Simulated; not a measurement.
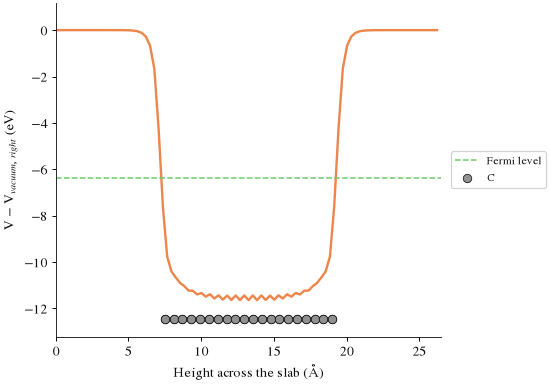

Plane-averaged electrostatic potential energy of an electron across the slab; circles at the bottom mark the heights of the atoms. System: a (111) slab cut from C (P6_3/mmc), unrelaxed, 40 atoms in the cell. Method: DFT PBE+D3(BJ), scalar-relativistic, plane waves, PAW, no spin polarisation, 9×5×1 k mesh, 420 eV cutoff, Gaussian smearing of 0.1 eV.

The work function is 6.37 eV, the same on both faces. The two vacuum levels agree, so the slab has no net dipole along its normal. The outermost atoms are 11.5 Å apart, which leaves 15.0 Å of vacuum in a cell 26.5 Å high.

The atoms aren't at rest in this cell (largest force 7.2 eV/Å), so the relaxed material can differ.

Cost: the PBE+D3(BJ) single point behind this needed 3 min (wall time) on 4 threads of Intel Xeon at 2.5 GHz (Skylake/Cascade Lake). Shared host; development build.
